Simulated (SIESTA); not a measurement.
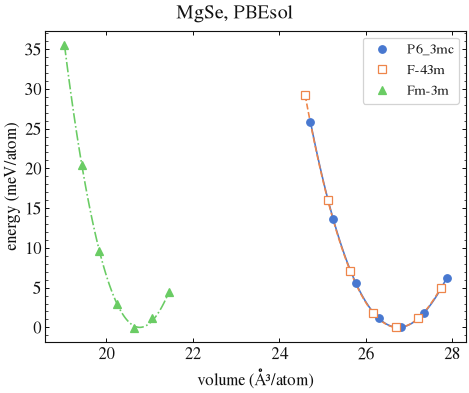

The picture above shows the energy against volume, with one curve for each structure, for MgSe. Each energy curve has its own zero, so the curves don't rank the structures.

Calculation (SIESTA 5.4.2): DFT in numerical atomic orbitals with pseudopotentials, no spin polarisation; energies at scaled volumes of the given cell, shape and fractions fixed, counted from the fit's minimum, third-order Birch-Murnaghan fit. Level: PBEsol.

```tsv
setting	value
occupations	Fermi–Dirac
smearing width	0.05 eV
potentials	PseudoDojo 0.4 standard, converted to PSML, two zetas on semicore shells
```

Settings that differ: P6_3mc: k mesh 7×7×4; F-43m: k mesh 8×8×8; Fm-3m: k mesh 8×8×8.

Give the values behind the plot as a table.

P6_3mc:
```csv
volume (Å³/atom),energy (meV/atom)
24.72,25.84
25.25,13.66
25.77,5.56
26.30,1.14
26.83,0.03
27.35,1.85
27.88,6.26
```

F-43m:
```csv
volume (Å³/atom),energy (meV/atom)
24.60,29.19
25.12,16.05
25.65,7.06
26.17,1.84
26.69,0.02
27.22,1.18
27.74,4.99
```

Fm-3m:
```csv
volume (Å³/atom),energy (meV/atom)
19.03,35.48
19.44,20.39
19.84,9.60
20.25,2.94
20.65,-0.12
21.06,1.18
21.46,4.49
```

Caveats: mulliken charges of long orbitals; the atomic fractions, and in a volume scan the shape, are frozen while scaling, which makes layered, chain and framework solids too stiff.

Timing: 3 timed runs behind this (PBEsol equation of state; inputs of 2 to 4 atoms) needed 2.7 to 4.4 min of wall time each, on one thread of Arm Neoverse V1 or Intel Xeon Platinum 8488C (Sapphire Rapids). The hosts were shared with other jobs, which can slow a run.
